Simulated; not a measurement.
**Run report: SnWO₄, band-structure calculation (part 2 of 2)**

The same run, continued: SnWO₄ (Pnna, 24 atoms in the cell); DFT r2SCAN, scalar-relativistic, plane waves, PAW, no spin polarisation; cutoff 500 eV, 6×4×6 k-mesh, Gaussian smearing of 0.02 eV. The structure derives from an entry of the Crystallography Open Database.

Geometry of the input (Å; fractional positions):
```
5.5945  0.0000  0.0000
0.0000  11.7027  0.0000
0.0000  0.0000  4.9880
Sn 0.2500  0.0000  0.2192
Sn 0.2500  0.5000  0.2808
Sn 0.7500  0.0000  0.7808
Sn 0.7500  0.5000  0.7192
W  0.6539  0.2500  0.2500
W  0.8461  0.7500  0.2500
W  0.3461  0.7500  0.7500
W  0.1539  0.2500  0.7500
O  0.3657  0.2973  1.0010
O  0.1343  0.7027  1.0010
O  0.3657  0.2027  0.4990
O  0.1343  0.7973  0.4990
O  0.6343  0.7027  -0.0010
O  0.8657  0.2973  -0.0010
O  0.6343  0.7973  0.5010
O  0.8657  0.2027  0.5010
O  0.0939  0.3956  0.6001
O  0.4061  0.6044  0.6001
O  0.0939  0.1044  0.8999
O  0.4061  0.8956  0.8999
O  0.9061  0.6044  0.3999
O  0.5939  0.3956  0.3999
O  0.9061  0.8956  0.1001
O  0.5939  0.1044  0.1001
```

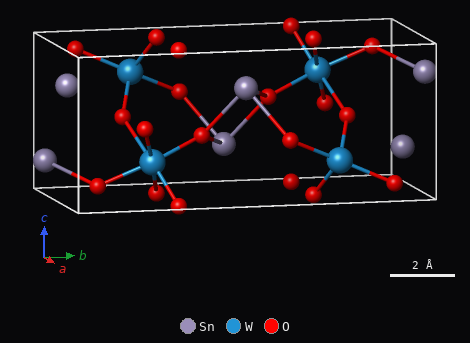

**Figure 1.** The input geometry (ball-and-stick view of the cell of the calculation, seen slightly off an axis). An atom can appear more than once, as a periodic image.

## What the program printed, continued
```
--- Forces (eV/Å), atoms counted from 1 ---
  atom   1  Sn    -0.00000000    -0.00000000    -0.12756600
  atom   2  Sn    -0.00000000     0.00000000     0.12756600
  atom   3  Sn     0.00000000     0.00000000     0.12756600
  atom   4  Sn     0.00000000     0.00000000    -0.12756600
  atom   5  W      0.32615220     0.00000000    -0.00000000
  atom   6  W     -0.32615220     0.00000000     0.00000000
  atom   7  W     -0.32615220     0.00000000     0.00000000
  atom   8  W      0.32615220     0.00000000    -0.00000000
  atom   9  O     -0.15136888    -0.08774989    -0.18143996
  atom  10  O      0.15136888     0.08774989    -0.18143996
  atom  11  O     -0.15136888     0.08774989     0.18143996
  atom  12  O      0.15136888    -0.08774989     0.18143996
  atom  13  O      0.15136888     0.08774989     0.18143996
  atom  14  O     -0.15136888    -0.08774989     0.18143996
  atom  15  O      0.15136888    -0.08774989    -0.18143996
  atom  16  O     -0.15136888     0.08774989    -0.18143996
  atom  17  O      0.03807366    -0.00343627    -0.06451473
  atom  18  O     -0.03807366     0.00343627    -0.06451473
  atom  19  O      0.03807366     0.00343627     0.06451473
  atom  20  O     -0.03807366    -0.00343627     0.06451473
  atom  21  O     -0.03807366     0.00343627     0.06451473
  atom  22  O      0.03807366    -0.00343627     0.06451473
  atom  23  O     -0.03807366    -0.00343627    -0.06451473
  atom  24  O      0.03807366     0.00343627    -0.06451473
  max |Σ_I F_I| component: 8.33e-17 eV/Å
--- Stress (GPa, compression-positive) ---
        0.064893      -0.000000       0.000000
       -0.000000       0.502266       0.000000
        0.000000       0.000000      -0.201042
  P = ⅓ Tr σ = 0.1220 GPa (1.220 kbar)
--- Band table (eV; the first three rows and the last of 48) ---
  k-point 0: bands = ["-68.5445", "-68.5445", "-68.5427", "-68.5427", "-32.2502", "-32.2502", "-32.2182", "-32.2182", "-32.1829", "-32.1829", "-32.1271", "-32.1271", "-32.0724", "-32.0723", "-32.0580", "-32.0579", "-12.2651", "-12.1898", "-12.1885", "-12.1620", "-12.1308", "-12.0926", "-11.9430", "-11.9353", "-11.9228", "-11.9116", "-11.9077", "-11.9077", "-11.8625", "-11.8584", "-11.8447", "-11.8435", "-11.8089", "-11.8083", "-11.8050", "-11.8017", "-11.5663", "-11.4501", "-10.7771", "-10.7735",
      "-10.6803", "-10.2411", "-10.1062", "-10.0140", "-9.9780", "-9.8643", "-9.8398", "-9.8260", "-9.7833", "-9.3673", "-9.3009", "-9.0699", "1.0161", "1.1730", "1.2119", "1.2207", "1.2339", "1.3788", "1.7221", "2.2233", "2.4776", "2.5115", "2.5305", "2.7042", "2.9185", "2.9722", "3.5024", "3.8588", "4.2174", "4.4359", "4.5380", "4.5741", "4.6284", "4.7014", "4.7042", "4.8169", "4.8951", "4.9811", "5.0917", "5.2973",
      "5.3113", "5.3218", "5.4840", "5.4841", "5.6775", "5.6876", "5.7996", "6.0022", "6.0396", "6.0522", "6.1439", "6.1676", "6.3486", "6.4642", "6.6308", "6.7127", "7.1346", "7.2465", "7.3415", "7.3721", "7.4546", "8.4054", "8.9393", "8.9418", "10.3563", "10.4077", "11.1939", "11.2980", "11.6661", "11.7549", "12.0438", "12.2335", "12.2735", "12.4483", "12.6614", "13.2364", "13.2518", "13.2579", "13.3221", "14.1281",
      "14.3158", "14.6870", "14.7723", "15.3864", "16.2043", "16.2818", "16.4229", "16.6577", "16.7595", "16.7633", "16.9884", "17.1885", "17.6271", "17.9124", "18.0220", "18.4385", "18.6207", "19.1319", "19.3699", "19.6151", "19.9338", "20.2726", "20.4785", "20.7257", "21.4335", "21.4613", "21.4738", "21.7039", "21.8472", "22.0357", "22.4164", "22.8714", "23.0112", "23.0574", "23.2259", "23.2456", "23.2983", "23.8198", "23.9093", "24.1009",
      "24.2336", "24.3926", "24.6066", "24.7770"]
  k-point 1: bands = ["-68.5443", "-68.5443", "-68.5428", "-68.5428", "-32.2458", "-32.2458", "-32.2120", "-32.2120", "-32.1874", "-32.1874", "-32.1332", "-32.1332", "-32.0716", "-32.0715", "-32.0592", "-32.0591", "-12.2584", "-12.1939", "-12.1884", "-12.1724", "-12.1243", "-12.0968", "-11.9395", "-11.9345", "-11.9221", "-11.9131", "-11.9079", "-11.9071", "-11.8643", "-11.8581", "-11.8443", "-11.8436", "-11.8093", "-11.8088", "-11.8084", "-11.8063", "-11.4772", "-11.3498", "-10.7294", "-10.7241",
      "-10.6503", "-10.3388", "-10.1423", "-10.0254", "-10.0114", "-9.9432", "-9.9384", "-9.9034", "-9.6975", "-9.3645", "-9.2996", "-9.1053", "1.0804", "1.0898", "1.2818", "1.3644", "1.4724", "1.5228", "1.9631", "2.3123", "2.4971", "2.5405", "2.5852", "2.7114", "2.9312", "2.9995", "3.3659", "3.8726", "3.8832", "4.1068", "4.2232", "4.3015", "4.3851", "4.3961", "4.4315", "4.7082", "4.7092", "4.8168", "5.2748", "5.2777",
      "5.2824", "5.5950", "5.6574", "5.7745", "5.7788", "5.9175", "5.9386", "5.9704", "5.9820", "6.2301", "6.2544", "6.2740", "6.3799", "6.5484", "6.5767", "6.7396", "7.0290", "7.2254", "7.2335", "7.2650", "7.5875", "8.2751", "8.9073", "9.0459", "10.4139", "10.4671", "11.1881", "11.3778", "11.6596", "11.7707", "12.0915", "12.0955", "12.2482", "12.5550", "12.5735", "13.0191", "13.3348", "13.3348", "13.5807", "14.3304",
      "14.4040", "14.9572", "15.0503", "15.2058", "15.9552", "16.2298", "16.3889", "16.4307", "16.4989", "16.5876", "16.8154", "17.1537", "17.8454", "18.0202", "18.2642", "18.3651", "18.5027", "19.2248", "19.4853", "19.6460", "20.1284", "20.4108", "20.7191", "20.8613", "21.3524", "21.6320", "21.6431", "21.6451", "21.7235", "22.0833", "22.2818", "22.4627", "22.7078", "22.7381", "22.9755", "22.9900", "23.6911", "23.8675", "24.1554", "24.3605",
      "24.3732", "24.5692", "24.6555", "24.6862"]
  k-point 2: bands = ["-68.5440", "-68.5440", "-68.5431", "-68.5431", "-32.2337", "-32.2337", "-32.1999", "-32.1999", "-32.1953", "-32.1953", "-32.1498", "-32.1498", "-32.0693", "-32.0692", "-32.0622", "-32.0622", "-12.2412", "-12.2045", "-12.1894", "-12.1859", "-12.1165", "-12.1051", "-11.9348", "-11.9331", "-11.9206", "-11.9161", "-11.9079", "-11.9067", "-11.8629", "-11.8574", "-11.8433", "-11.8430", "-11.8171", "-11.8164", "-11.8103", "-11.8100", "-11.2283", "-11.0788", "-10.6058", "-10.5848",
      "-10.5595", "-10.5494", "-10.3343", "-10.2287", "-10.1600", "-10.1432", "-10.0035", "-9.9625", "-9.5337", "-9.3451", "-9.3019", "-9.2063", "1.1857", "1.2960", "1.3389", "1.6442", "1.8623", "1.9876", "2.1391", "2.3613", "2.7018", "2.7551", "2.8005", "2.8697", "3.0865", "3.1378", "3.1731", "3.2295", "3.4198", "3.5811", "3.6720", "3.7587", "3.7742", "3.9500", "4.5326", "4.6026", "4.6840", "4.9594", "4.9866", "5.0279",
      "5.2993", "5.5862", "5.6770", "5.7073", "5.7890", "6.0240", "6.0452", "6.0523", "6.1022", "6.1669", "6.4465", "6.6645", "6.6962", "6.7194", "6.7925", "6.8941", "6.9560", "6.9609", "6.9792", "7.2111", "8.0490", "8.1630", "8.7407", "9.0410", "10.7518", "10.8066", "11.2128", "11.4638", "11.7497", "11.7904", "11.8331", "11.9588", "12.2168", "12.2384", "12.4841", "12.5410", "13.7304", "13.7769", "14.0742", "14.4838",
      "14.7470", "15.0312", "15.2378", "15.4054", "15.7913", "16.0276", "16.0422", "16.1230", "16.4413", "16.6226", "16.9359", "17.1924", "17.6112", "17.6518", "18.0115", "18.3102", "18.6548", "19.5371", "19.5864", "19.7803", "20.1461", "20.2946", "21.0120", "21.1466", "21.1753", "21.5439", "21.7735", "21.8184", "21.8985", "22.0965", "22.3587", "22.5849", "22.7613", "22.8449", "23.0022", "23.0792", "23.3087", "23.8966", "24.0734", "24.2111",
      "24.4400", "24.4608", "24.5035", "25.0953"]
  k-point 47: bands = ["-68.5436", "-68.5436", "-68.5436", "-68.5436", "-32.2424", "-32.2424", "-32.2423", "-32.2423", "-32.1492", "-32.1492", "-32.1491", "-32.1491", "-32.0635", "-32.0635", "-32.0635", "-32.0635", "-12.2625", "-12.2625", "-12.2278", "-12.2278", "-11.9827", "-11.9827", "-11.9747", "-11.9747", "-11.9156", "-11.9156", "-11.9129", "-11.9129", "-11.8559", "-11.8559", "-11.8556", "-11.8556", "-11.8276", "-11.8276", "-11.8275", "-11.8275", "-11.0889", "-11.0889", "-11.0626", "-11.0626",
      "-10.4346", "-10.4346", "-10.1301", "-10.1301", "-9.9128", "-9.9128", "-9.8938", "-9.8938", "-9.5667", "-9.5667", "-9.1995", "-9.1995", "0.9189", "0.9189", "1.1248", "1.1248", "1.4175", "1.4175", "2.0232", "2.0232", "2.5724", "2.5724", "2.7645", "2.7645", "3.6105", "3.6105", "3.7639", "3.7639", "3.9336", "3.9336", "3.9793", "3.9793", "4.7431", "4.7431", "4.8202", "4.8202", "4.9156", "4.9156", "4.9540", "4.9540",
      "5.4697", "5.4697", "5.5671", "5.5671", "5.6591", "5.6591", "5.7802", "5.7802", "6.0392", "6.0392", "6.0661", "6.0661", "6.4468", "6.4468", "6.5716", "6.5716", "6.8478", "6.8478", "7.1946", "7.1946", "8.3778", "8.3778", "8.7697", "8.7697", "10.9188", "10.9188", "11.2153", "11.2153", "11.9772", "11.9772", "11.9805", "11.9805", "12.3438", "12.3438", "12.4676", "12.4676", "13.4720", "13.4720", "14.1516", "14.1516",
      "14.9612", "14.9612", "15.4192", "15.4192", "15.5364", "15.5364", "15.7587", "15.7587", "17.5390", "17.5390", "17.6596", "17.6596", "18.1127", "18.1127", "18.1371", "18.1371", "19.3412", "19.3412", "19.4785", "19.4785", "20.0050", "20.0050", "20.5613", "20.5613", "21.2731", "21.2731", "21.4988", "21.4988", "22.1672", "22.1672", "22.3878", "22.3878", "22.5066", "22.5066", "23.1179", "23.1179", "23.1608", "23.1608", "23.8030", "23.8030",
      "24.5213", "24.5213", "24.6676", "24.6676"]
--- Löwdin populations: 24 sites ---
  site symbol       q [e]
     0     Sn     12.9933
     1     Sn     12.9933
     2     Sn     12.9933
     3     Sn     12.9933
     4      W     12.0582
     5      W     12.0582
     6      W     12.0582
     7      W     12.0582
     8      O      6.6416
     9      O      6.6416
    10      O      6.6416
    11      O      6.6416
    12      O      6.6416
    13      O      6.6416
    14      O      6.6416
    15      O      6.6416
    16      O      6.7194
    17      O      6.7194
    18      O      6.7194
    19      O      6.7194
    20      O      6.7194
    21      O      6.7194
    22      O      6.7194
    23      O      6.7194
  spilling = 0.004353 (of n_electrons = 208.000000)
```

## File populations.tsv
```
# site	symbol	l	j	q
# orbitals = lowdin
# n_electrons = 208.000000
# spilling = 0.004353
0	Sn	0_5S	-	1.746362
0	Sn	1_5P	-	1.251811
0	Sn	2_4D	-	9.995139
1	Sn	0_5S	-	1.746362
1	Sn	1_5P	-	1.251811
1	Sn	2_4D	-	9.995139
2	Sn	0_5S	-	1.746362
2	Sn	1_5P	-	1.251811
2	Sn	2_4D	-	9.995139
3	Sn	0_5S	-	1.746362
3	Sn	1_5P	-	1.251811
3	Sn	2_4D	-	9.995139
4	W	0_5S	-	1.973057
4	W	0_6S	-	0.451570
4	W	1_5P	-	5.977072
4	W	2_5D	-	3.656532
5	W	0_5S	-	1.973057
5	W	0_6S	-	0.451570
5	W	1_5P	-	5.977072
5	W	2_5D	-	3.656532
6	W	0_5S	-	1.973057
6	W	0_6S	-	0.451570
6	W	1_5P	-	5.977072
6	W	2_5D	-	3.656532
7	W	0_5S	-	1.973057
7	W	0_6S	-	0.451570
7	W	1_5P	-	5.977072
7	W	2_5D	-	3.656532
8	O	0_2S	-	1.764174
8	O	1_2P	-	4.877452
9	O	0_2S	-	1.764174
9	O	1_2P	-	4.877452
10	O	0_2S	-	1.764174
10	O	1_2P	-	4.877452
11	O	0_2S	-	1.764174
11	O	1_2P	-	4.877452
12	O	0_2S	-	1.764174
12	O	1_2P	-	4.877452
13	O	0_2S	-	1.764174
13	O	1_2P	-	4.877452
14	O	0_2S	-	1.764174
14	O	1_2P	-	4.877452
15	O	0_2S	-	1.764174
15	O	1_2P	-	4.877452
16	O	0_2S	-	1.761285
16	O	1_2P	-	4.958147
17	O	0_2S	-	1.761285
17	O	1_2P	-	4.958147
18	O	0_2S	-	1.761285
18	O	1_2P	-	4.958147
19	O	0_2S	-	1.761285
19	O	1_2P	-	4.958147
20	O	0_2S	-	1.761285
20	O	1_2P	-	4.958147
21	O	0_2S	-	1.761285
21	O	1_2P	-	4.958147
22	O	0_2S	-	1.761285
22	O	1_2P	-	4.958147
23	O	0_2S	-	1.761285
23	O	1_2P	-	4.958147
```

## Key numbers

| quantity | value |
| --- | --- |
| outcome | converged |
| space group (tolerance 0.01 Å) | Pnna (52) |
| electrons treated | 208 |
| free energy | −74848.0030 eV |
| Fermi energy | 9.703 eV |
| gap on the k-point mesh | 1.31 eV |
| gap on the band path | 1.27 eV |
| pressure | 0.12 GPa |
| largest force (length of the vector) | 0.326 eV/Å |
| hardware | 8 threads of AMD EPYC (Zen 4), 64 GiB of memory available, shared host |
| wall time | 1.9 min (CPU time 14 min) |
| peak memory | 6.8 GiB |

## Remarks

Spin–orbit coupling is left out, which matters for W.
